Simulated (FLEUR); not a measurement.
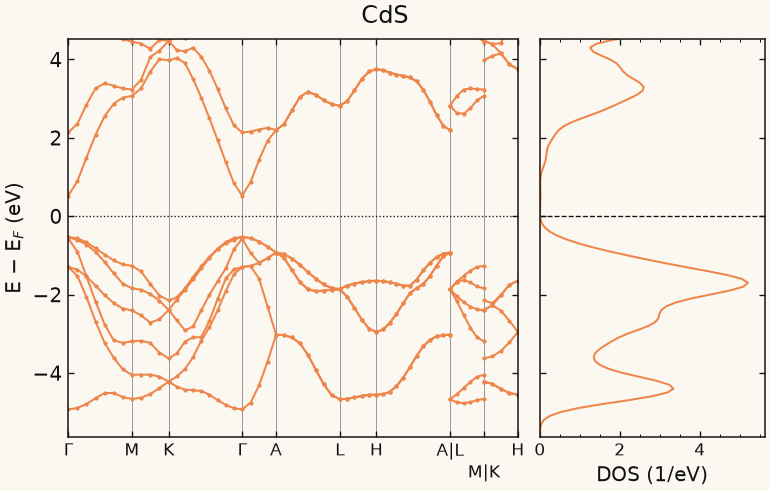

Band structure and density of states. Energies are counted from the Fermi level. The DOS curve is built from the levels of the k mesh with Gaussians 0.55 eV wide, which also blur the band edges; ripples of that width can come from the mesh.

### What lattice type does the k path imply?

A hexagonal (primitive) lattice: the path Γ–M–K–Γ–A–L–H–A|L–M|K–H runs through the special points of its Brillouin zone.

The material is wurtzite CdS, space group P6_3mc (No. 186), 4 atoms in the cell; a = 4.150 Å, c = 6.737 Å (hexagonal axes).

Level of theory: PBEsol, all-electron, no spin polarisation, no spin-orbit coupling, 7×7×4 k mesh, Fermi-Dirac smearing of 0.05 eV; code FLEUR MaX-R8.1 (later development tree).

### What does the band structure say about the gap?

The material is gapped. The gap along this path is 1.06 eV and direct: both edges lie at Γ.

### What are the direct gaps at L, A and H?

The direct gaps are 4.68 eV at L, 3.12 eV at A and 5.40 eV at H.

### Where is the tallest peak of the filled states in the window?

Within the window shown, the tallest peak of the filled states lies 1.2 eV under the valence-band top, at about 5.2 states per eV and cell.

### How many bands meet at the valence-band top?

Two bands meet at the valence-band top at Γ: it is doubly degenerate (spin aside). The next level lies only 0.04 eV lower.

LDA, GGA and most meta-GGA functionals understate gaps.

Timing: the PBEsol band structure behind this (4 atoms in its input) needed 7.7 min of wall time on 4 MPI ranks of Arm Neoverse V2. The command was `inpgen -f crystal.txt -profile fastHighL; mpirun -n 4 fleur_MPI -pe_per_kpt 1; mpirun -n 4 fleur_MPI -pe_per_kpt 1 (bands)`. The host was shared with other jobs.
